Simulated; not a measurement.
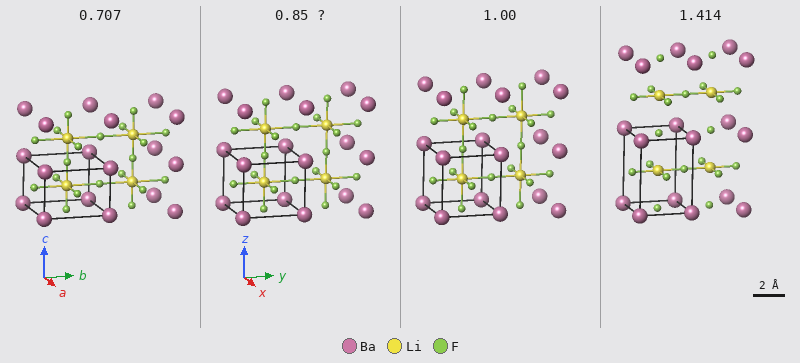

A crystal of BaLiF3 (Pm-3m): the ratio of the cell's length along z to its lengths across, counted as 1 for the reference, is changed at fixed volume (a tetragonal or Bain path), with the atoms kept at their fractional coordinates. x, y and z are the Cartesian axes of the input. A ball-and-stick model of the cell of the calculation, repeated 1 × 2 × 2 with one cell outlined, seen along the a axis, with a slight tilt.

Computed with DFT PBEsol, scalar-relativistic, plane waves, PAW. (plane-wave cutoff 420 eV; k-point mesh 6 × 6 × 6; occupations gaussian; smearing width 0.05 eV; no spin polarisation). Energies (free energies at the smearing named) are counted from the cell as listed in its source, which wasn't relaxed.

| axial ratio over its reference value | E − E(ref) (meV/atom) |
| --- | --- |
| 0.707 | 304 |
| 0.780 | 143 |
| 0.850 | ? |
| 0.920 | 15 |
| 1.000 | 0 |
| 1.200 | 78 |
| 1.300 | 169 |
| 1.414 | 311 |

> One row is withheld. What is its energy?

A straight line between the two neighbours gives 79 meV/atom. A cubic through the four nearest rows (0.707, 0.780, 0.920, 1.000) gives, with Lagrange weights, (−0.1613)(304) + (0.6678)(143) + (0.6294)(15) + (−0.1359)(0) = 56 meV/atom. The calculation gives 59 meV/atom, so the cubic is 3 meV/atom too low and the straight line 20 meV/atom too high, as the curve bends upwards here.

The whole profile:

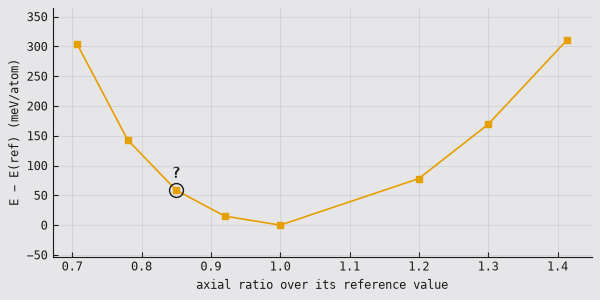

Cost: 8 of the runs behind this (PBEsol single point; inputs of 5 atoms) took 2.1 to 4.2 s of wall time each (median 3.7 s), on one thread (processor not recorded). The program was a development build.
